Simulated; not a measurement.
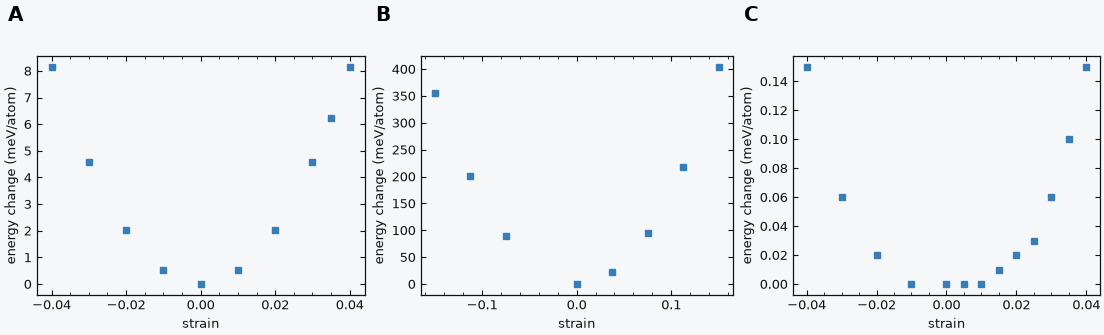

Each panel shows the energy change against strain for one of these solids: GaAs, Pmm2 (No. 25), 19.9 Å³/atom, strain pattern [0, 0, 0, 0, 1, 0]; InGaP₂, R3m (No. 160), 23.6 Å³/atom, strain pattern [1, -1, 0, 0, 0, 0]; V₂N, P-31m (No. 162), 10.5 Å³/atom, strain pattern [0, 0, 0, 0, 0, 1].

Method: homogeneous strain of a crystal along one Voigt pattern with engineering shear, fractional coordinates fixed, by plane-wave density functional theory with PAW datasets, free energies less that of the undisturbed cell, pressure positive in compression; scalar-relativistic. Level: PBE, no spin polarisation.

### Match the panels to the solids.

A is V₂N (energy change from 0.00 meV/atom to 8.15 meV/atom); B is InGaP₂ (energy change from 0 meV/atom to 404 meV/atom); C is GaAs (energy change from 0.00 meV/atom to 0.15 meV/atom).

For GaAs, limits of the calculation: reference crystal is not relaxed.

For InGaP₂, limits of the calculation: gap closes along the scan on a mesh chosen for the insulator; reference crystal is not relaxed.

For V₂N, limits of the calculation: no spin polarisation, a magnetic state may lie lower.

Timing: 23 of the runs behind this (PBE single point; inputs of 2 to 9 atoms) took 24 s to 2 min of wall time each (median 92 s), on 1 to 2 threads of AMD EPYC (Zen 3) or Intel Xeon at 2.7 GHz. The hosts were shared, so the times are rough. The program was a development build.
